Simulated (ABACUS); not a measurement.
Run report: HgSe, band-structure run (part 1 of 2)

- system: HgSe (F-43m, 2 atoms in the cell)
- method: Kohn-Sham DFT of a periodic cell, LDA, PseudoDojo NC SR 0.4.1 LDA stringent, no spin polarisation (ABACUS 3.10.1)

The structure derives from an entry of the Crystallography Open Database.

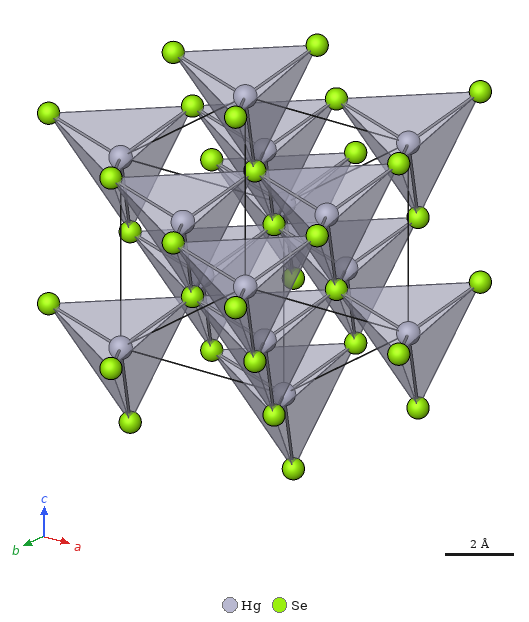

Figure 1. The structure as given in the input (polyhedral view of the cell 4 times as large as that of the calculation, set on its symmetry axes, seen at an oblique angle; polyhedra are completed across the faces of the cell).

The input
```python
"""ABACUS run from a structure file: ASE reads it, the script writes STRU, KPT and INPUT."""
import re
import subprocess
import spglib
from ase import Atoms
from ase.io import read
from ase.units import Bohr

atoms = read("HgSe.cif")
cell, frac, numbers = spglib.standardize_cell((atoms.cell[:], atoms.get_scaled_positions(), atoms.numbers), to_primitive=True, symprec=1e-4)
atoms = Atoms(numbers=numbers, cell=cell, scaled_positions=frac, pbc=True)  # the primitive cell
atoms = atoms[(-atoms.numbers).argsort(kind="stable")]  # ABACUS lists atoms element by element
pseudo = {'Hg': 'Hg.upf', 'Se': 'Se.upf'}
orbital = {}
magmoms = None
kmesh = [6, 6, 6]
params = {
    'suffix': 'HgSe',
    'calculation': 'scf',
    'basis_type': 'pw',
    'pseudo_dir': './',
    'symmetry': 1,
    'dft_functional': 'pz',
    'ecutwfc': 105,
    'pseudo_rcut': 10,
    'nspin': 1,
    'nbands': 33,
    'ks_solver': 'dav',
    'smearing_method': 'fd',
    'smearing_sigma': 0.00367493,
    'scf_thr': 1e-08,
    'scf_nmax': 100,
    'mixing_type': 'broyden',
    'mixing_beta': 0.7,
    'cal_force': 1,
    'cal_stress': 1,
    'out_chg': 1,
    'kpar': 4,
}

symbols = atoms.get_chemical_symbols()
elements = list(dict.fromkeys(symbols))
lines = ["ATOMIC_SPECIES"] + [f"{e} {atoms.get_masses()[symbols.index(e)]:.4f} {pseudo[e]}" for e in elements]
if orbital:
    lines += ["", "NUMERICAL_ORBITAL"] + [orbital[e] for e in elements]
lines += ["", "LATTICE_CONSTANT", f"{1 / Bohr:.10f}", "", "LATTICE_VECTORS"]
lines += [" ".join(f"{x:.10f}" for x in v) for v in atoms.cell]
lines += ["", "ATOMIC_POSITIONS", "Direct"]
for e in elements:
    lines += ["", e, "0.0", str(symbols.count(e))]
    for i, p in enumerate(atoms.get_scaled_positions(wrap=False)):
        if symbols[i] == e:
            mag = "" if magmoms is None else " mag " + " ".join(str(x) for x in (magmoms[i] if isinstance(magmoms[i], list) else [magmoms[i]]))
            lines.append(" ".join(f"{x:.10f}" for x in p) + " 1 1 1" + mag)
open("STRU", "w").write("\n".join(lines) + "\n")
open("KPT", "w").write("K_POINTS\n0\nGamma\n%d %d %d 0 0 0\n" % tuple(kmesh))
open("INPUT", "w").write("INPUT_PARAMETERS\n" + "".join(f"{k:<20s}{v}\n" for k, v in params.items()))

done = subprocess.run(['mpirun', '-np', '4', 'abacus'])
if done.returncode:
    raise SystemExit(done.returncode)
log = open("OUT.HgSe/running_scf.log").read()
print("final energy (eV):", re.findall(r"FINAL_ETOT_IS (\S+)", log))
```

File HgSe.cif
```
data_HgSe
_cell_length_a 6.07800000
_cell_length_b 6.07800000
_cell_length_c 6.07800000
_cell_angle_alpha 90.00000000
_cell_angle_beta 90.00000000
_cell_angle_gamma 90.00000000
_space_group_name_H-M_alt 'F-43m'
_space_group_name_Hall 'F -4 2 3'
_space_group_IT_number 216
loop_
_space_group_symop_operation_xyz
'x,y,z'
'y,-x,-z'
'-x,-y,z'
'-y,x,-z'
'x,-y,-z'
'y,x,z'
'-x,y,-z'
'-y,-x,z'
'z,x,y'
'-z,y,-x'
'z,-x,-y'
'-z,-y,x'
'-z,x,-y'
'z,y,x'
'-z,-x,y'
'z,-y,-x'
'y,z,x'
'-x,-z,y'
'-y,z,-x'
'x,-z,-y'
'-y,-z,x'
'x,z,y'
'y,-z,-x'
'-x,z,-y'
'x,y+1/2,z+1/2'
'y,-x+1/2,-z+1/2'
'-x,-y+1/2,z+1/2'
'-y,x+1/2,-z+1/2'
'x,-y+1/2,-z+1/2'
'y,x+1/2,z+1/2'
'-x,y+1/2,-z+1/2'
'-y,-x+1/2,z+1/2'
'z,x+1/2,y+1/2'
'-z,y+1/2,-x+1/2'
'z,-x+1/2,-y+1/2'
'-z,-y+1/2,x+1/2'
'-z,x+1/2,-y+1/2'
'z,y+1/2,x+1/2'
'-z,-x+1/2,y+1/2'
'z,-y+1/2,-x+1/2'
'y,z+1/2,x+1/2'
'-x,-z+1/2,y+1/2'
'-y,z+1/2,-x+1/2'
'x,-z+1/2,-y+1/2'
'-y,-z+1/2,x+1/2'
'x,z+1/2,y+1/2'
'y,-z+1/2,-x+1/2'
'-x,z+1/2,-y+1/2'
'x+1/2,y,z+1/2'
'y+1/2,-x,-z+1/2'
'-x+1/2,-y,z+1/2'
'-y+1/2,x,-z+1/2'
'x+1/2,-y,-z+1/2'
'y+1/2,x,z+1/2'
'-x+1/2,y,-z+1/2'
'-y+1/2,-x,z+1/2'
'z+1/2,x,y+1/2'
'-z+1/2,y,-x+1/2'
'z+1/2,-x,-y+1/2'
'-z+1/2,-y,x+1/2'
'-z+1/2,x,-y+1/2'
'z+1/2,y,x+1/2'
'-z+1/2,-x,y+1/2'
'z+1/2,-y,-x+1/2'
'y+1/2,z,x+1/2'
'-x+1/2,-z,y+1/2'
'-y+1/2,z,-x+1/2'
'x+1/2,-z,-y+1/2'
'-y+1/2,-z,x+1/2'
'x+1/2,z,y+1/2'
'y+1/2,-z,-x+1/2'
'-x+1/2,z,-y+1/2'
'x+1/2,y+1/2,z'
'y+1/2,-x+1/2,-z'
'-x+1/2,-y+1/2,z'
'-y+1/2,x+1/2,-z'
'x+1/2,-y+1/2,-z'
'y+1/2,x+1/2,z'
'-x+1/2,y+1/2,-z'
'-y+1/2,-x+1/2,z'
'z+1/2,x+1/2,y'
'-z+1/2,y+1/2,-x'
'z+1/2,-x+1/2,-y'
'-z+1/2,-y+1/2,x'
'-z+1/2,x+1/2,-y'
'z+1/2,y+1/2,x'
'-z+1/2,-x+1/2,y'
'z+1/2,-y+1/2,-x'
'y+1/2,z+1/2,x'
'-x+1/2,-z+1/2,y'
'-y+1/2,z+1/2,-x'
'x+1/2,-z+1/2,-y'
'-y+1/2,-z+1/2,x'
'x+1/2,z+1/2,y'
'y+1/2,-z+1/2,-x'
'-x+1/2,z+1/2,-y'
loop_
_atom_site_label
_atom_site_type_symbol
_atom_site_symmetry_multiplicity
_atom_site_Wyckoff_symbol
_atom_site_fract_x
_atom_site_fract_y
_atom_site_fract_z
_atom_site_occupancy
Hg1 Hg 4 a 0.0000000000 0.0000000000 0.0000000000 1
Se1 Se 4 c 0.2500000000 0.2500000000 0.2500000000 1
```

File INPUT
```
INPUT_PARAMETERS
suffix              HgSe
calculation         scf
basis_type          pw
pseudo_dir          ./
symmetry            1
dft_functional      pz
ecutwfc             105
pseudo_rcut         10
nspin               1
nbands              33
ks_solver           dav
smearing_method     fd
smearing_sigma      0.00367493
scf_thr             1e-08
scf_nmax            100
mixing_type         broyden
mixing_beta         0.7
cal_force           1
cal_stress          1
out_chg             1
kpar                4
```

File STRU
```
ATOMIC_SPECIES
Hg 200.5920 Hg.upf
Se 78.9710 Se.upf

LATTICE_CONSTANT
1.8897261258

LATTICE_VECTORS
0.0000000000 3.0390000000 3.0390000000
3.0390000000 0.0000000000 3.0390000000
3.0390000000 3.0390000000 0.0000000000

ATOMIC_POSITIONS
Direct

Hg
0.0
1
0.0000000000 0.0000000000 -0.0000000000 1 1 1

Se
0.0
1
0.2500000000 0.2500000000 0.2500000000 1 1 1
```

File KPT
```
K_POINTS
0
Gamma
6 6 6 0 0 0
```

Machine: 4 threads of Intel Xeon (Granite Rapids), 16 GiB of memory available, shared host.

Launched with:
```bash
OMP_NUM_THREADS=1 python run_abacus.py > log
```

The program's output
```
ABACUS v3.10.1

               Atomic-orbital Based Ab-initio Computation at UStc

 ------------------------------------------------------------------------------------

 READING GENERAL INFORMATION
                           global_out_dir = OUT.HgSe/
                           global_in_card = INPUT
                               pseudo_dir = ./
                              orbital_dir =
                                    DSIZE = 4
                                    GSIZE = 1

 READING UNITCELL INFORMATION
                                    ntype = 2
                  lattice constant (Bohr) = 1.88973
              lattice constant (Angstrom) = 1

 READING ATOM TYPE 1
                               atom label = Hg
                      L=0, number of zeta = 1
                      L=1, number of zeta = 1
                      L=2, number of zeta = 1
             number of atom for this type = 1

 READING ATOM TYPE 2
                               atom label = Se
                      L=0, number of zeta = 1
                      L=1, number of zeta = 1
                      L=2, number of zeta = 1
             number of atom for this type = 1

                        TOTAL ATOM NUMBER = 2
DIRECT COORDINATES
    atom                   x                   y                   z     mag                  vx                  vy                  vz
taud_Hg1            0.0000000000        0.0000000000        0.0000000000  0.0000        0.0000000000        0.0000000000        0.0000000000
taud_Se1            0.2500000000        0.2500000000        0.2500000000  0.0000        0.0000000000        0.0000000000        0.0000000000

                          Volume (Bohr^3) = 378.808
                             Volume (A^3) = 56.1334

 Lattice vectors: (Cartesian coordinate: in unit of a_0)
                   +0              +3.039              +3.039
               +3.039                  +0              +3.039
               +3.039              +3.039                  +0
 Reciprocal vectors: (Cartesian coordinate: in unit of 2 pi/a_0)
            -0.164528           +0.164528           +0.164528
            +0.164528           -0.164528           +0.164528
            +0.164528           +0.164528           -0.164528
 The esolver type has been set to : ksdft_pw

                PAO radial cut off (Bohr) = 10

 Read in pseudopotential file is Hg.upf
                     pseudopotential type = NC
          exchange-correlation functional = SLAPWNOGXNOGC
                 nonlocal core correction = 1
                        valence electrons = 20
                                     lmax = 3
                           number of zeta = 4
                     number of projectors = 7
                           L of projector = 0
                           L of projector = 0
                           L of projector = 1
                           L of projector = 1
                           L of projector = 2
                           L of projector = 2
                           L of projector = 3
 XC functional updated to : pz
          exchange-correlation functional = PZ
                PAO radial cut off (Bohr) = 10

 Read in pseudopotential file is Se.upf
                     pseudopotential type = NC
          exchange-correlation functional = SLAPWNOGXNOGC
                 nonlocal core correction = 1
                        valence electrons = 24
                                     lmax = 2
                           number of zeta = 5
                     number of projectors = 6
                           L of projector = 0
                           L of projector = 0
                           L of projector = 1
                           L of projector = 1
                           L of projector = 2
                           L of projector = 2
 XC functional updated to : pz
          exchange-correlation functional = PZ
     initial pseudo atomic orbital number = 23

 SETUP THE ELECTRONS NUMBER
            electron number of element Hg = 20
      total electron number of element Hg = 20
            electron number of element Se = 24
      total electron number of element Se = 24
            AUTOSET number of electrons:  = 44
                           occupied bands = 22
                                   NBANDS = 33
                                   NLOCAL = 18

%%%%%%%%%%%%%%%%%%%%%%%%%%%%%%%%%%%%%%%%%%%%%%%%%%%%%%%%%%%%%%%%%%%%%%%%%%%%%%%%%%%%%%%%%%%%%%%%%%%%%%%%%%
 Warning: the number of valence electrons in pseudopotential > 12 for Hg: [Xe] 4f14 5d10 6s2
 Warning: the number of valence electrons in pseudopotential > 6 for Se: [Ar] 3d10 4s2 4p4
 Pseudopotentials with additional electrons can yield (more) accurate outcomes, but may be less efficient.
 If you're confident that your chosen pseudopotential is appropriate, you can safely ignore this warning.
%%%%%%%%%%%%%%%%%%%%%%%%%%%%%%%%%%%%%%%%%%%%%%%%%%%%%%%%%%%%%%%%%%%%%%%%%%%%%%%%%%%%%%%%%%%%%%%%%%%%%%%%%%

 SETUP THE PLANE WAVE BASIS
 energy cutoff for charge/potential (unit:Ry) = 420
            fft grid for charge/potential = [ 54, 54, 54 ]
                        fft grid division = [ 1, 1, 1 ]
        big fft grid for charge/potential = [ 54, 54, 54 ]
                                     nbxx = 157464
                                     nrxx = 157464

 SETUP PLANE WAVES FOR CHARGE/POTENTIAL
                    number of plane waves = 55345
                         number of sticks = 1915

 PARALLEL PW FOR CHARGE/POTENTIAL
     PROC   COLUMNS(POT)             PW
        1           1915          55345
 --------------- sum -------------------
        1           1915          55345
                            number of |g| = 471
                                  max |g| = 37.9784
                                  min |g| = 0

----------- Double Check Mixing Parameters Begin ------------
mixing_type: broyden
mixing_beta: 0.7
mixing_gg0: 1
mixing_gg0_min: 0.1
mixing_ndim: 8
----------- Double Check Mixing Parameters End ------------

 LATTICE VECTORS: (CARTESIAN COORDINATE: IN UNIT OF A0)
                   +0              +3.039              +3.039
               +3.039                  +0              +3.039
               +3.039              +3.039                  +0
                       right hand lattice = 1
                                   NORM_A = 4.2978
                                   NORM_B = 4.2978
                                   NORM_C = 4.2978
                           ALPHA (DEGREE) = 60
                           BETA  (DEGREE) = 60
                           GAMMA (DEGREE) = 60

 The lattice vectors have been changed (STRU_SIMPLE.cif)

(for optimal symmetric configuration:)
                             BRAVAIS TYPE = 3
                     BRAVAIS LATTICE NAME = 03. Cubic F (face-centered)
                                    ibrav = 3
                                    IBRAV = 3
                                  BRAVAIS = FACE CENTERED CUBIC
                       LATTICE CONSTANT A = 6.078
Original cell was already a primitive cell.
                        ROTATION MATRICES = 48
              PURE POINT GROUP OPERATIONS = 24
                   SPACE GROUP OPERATIONS = 24
                                       C2 = 3
                                       C3 = 8
                                       C4 = 0
                                       C6 = 0
                                       S1 = 6
                                       S3 = 0
                                       S4 = 6
                                       S6 = 0
                              POINT GROUP = T_d
                                       C2 = 3
                                       C3 = 8
                                       C4 = 0
                                       C6 = 0
                                       S1 = 6
                                       S3 = 0
                                       S4 = 6
                                       S6 = 0
               POINT GROUP IN SPACE GROUP = T_d

 SETUP K-POINTS
                                    nspin = 1
                   Input type of k points = Monkhorst-Pack(Gamma)
                                   nkstot = 216
                       right hand lattice = 1
(for reciprocal lattice: )
                             BRAVAIS TYPE = 2
                     BRAVAIS LATTICE NAME = 02. Cubic I (body-centered)
                                    ibrav = 2
                       right hand lattice = 1
(for k-lattice: )
                             BRAVAIS TYPE = 2
                     BRAVAIS LATTICE NAME = 02. Cubic I (body-centered)
                                    ibrav = 2
                       right hand lattice = 1
                        ROTATION MATRICES = 48
                               nkstot_ibz = 16
K-POINTS REDUCTION ACCORDING TO SYMMETRY
     IBZ    DIRECT_X    DIRECT_Y    DIRECT_Z  WEIGHT  ibz2bz
       1  0.00000000  0.00000000  0.00000000  0.0046       0
       2  0.16666667  0.16666667  0.16666667  0.0370       1
       3  0.33333333  0.33333333  0.33333333  0.0370       2
       4  0.50000000  0.50000000  0.50000000  0.0185       3
       5  0.16666667  0.16666667  0.00000000  0.0278       7
       6  0.33333333  0.33333333  0.16666667  0.1111       8
       7  0.50000000  0.50000000  0.33333333  0.1111       9
       8  0.50000000  0.33333333  0.33333333  0.1111      10
       9  0.33333333  0.16666667  0.16666667  0.0556      11
      10  0.33333333  0.33333333  0.00000000  0.0278      14
      11  0.50000000  0.50000000  0.16666667  0.1111      15
      12 -0.33333333  0.33333333  0.33333333  0.0556      16
      13  0.50000000  0.50000000  0.00000000  0.0139      21
      14  0.50000000  0.33333333  0.16666667  0.1111      51
      15  0.50000000  0.33333333 -0.33333333  0.1111      52
      16  0.50000000  0.33333333 -0.16666667  0.0556      58

                               nkstot now = 16
[... K-POINTS DIRECT COORDINATES: 16 rows ...]

           k-point number in this process = 4
       minimum distributed K point number = 4
[... stars of the k points ...]
```
